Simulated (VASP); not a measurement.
The compound is NaLaS₂ (space group R-3m, No. 166), taken as a cell listed in the Materials Project, as set up for an electronic-structure calculation.

```
CELL_PARAMETERS angstrom
4.21704 0.00000 0.00000
-2.10852 3.65207 0.00000
0.00000 0.00000 19.85147
ATOMIC_POSITIONS crystal
La 0.00000 0.00000 0.00000
S 0.33333 0.66667 0.92103
S 0.00000 0.00000 0.74563
Na 0.66667 0.33333 0.83333
La 0.66667 0.33333 0.33333
S 0.00000 0.00000 0.25437
S 0.66667 0.33333 0.07897
Na 0.33333 0.66667 0.16667
La 0.33333 0.66667 0.66667
S 0.66667 0.33333 0.58770
S 0.33333 0.66667 0.41230
Na 0.00000 0.00000 0.50000
```

Describe the stacking along c, with columns A (0, 0), B (1/3, 2/3), C (2/3, 1/3) of the hexagonal mesh.

La(A) – S(C) – Na(B) – S(A) – La(C) – S(B) – Na(A) – S(C) – La(B) – S(A) – Na(C) – S(B) (twelve layers in 19.85 Å).

S layers alone: CABCAB, the cubic close-packed type.

Na: three octahedral sites; La: three octahedral sites, counted in one hexagonal cell.

Polytype symbol O3, Delmas's symbol (site of Na and number of slabs in the repeat).

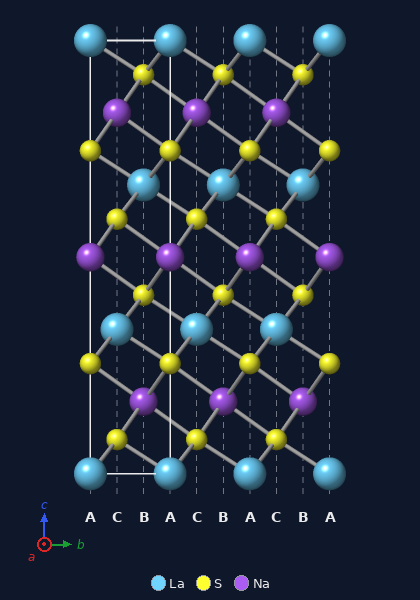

Projection along an edge of the hexagonal mesh, stacking direction c upwards. The dashed lines mark the three columns A (0, 0), B (1/3, 2/3) and C (2/3, 1/3). The sequence starts with the first layer at or above the cell's origin.

Time and hardware: the PBE single point behind this (4 atoms in its input) took 7.7 min (wall time) on one MPI rank of Intel Xeon Platinum 8259CL (Skylake/Cascade Lake). Command: `mpirun -np 1 vasp_std > vasp.out`. The host was shared with other jobs, which can slow a run.
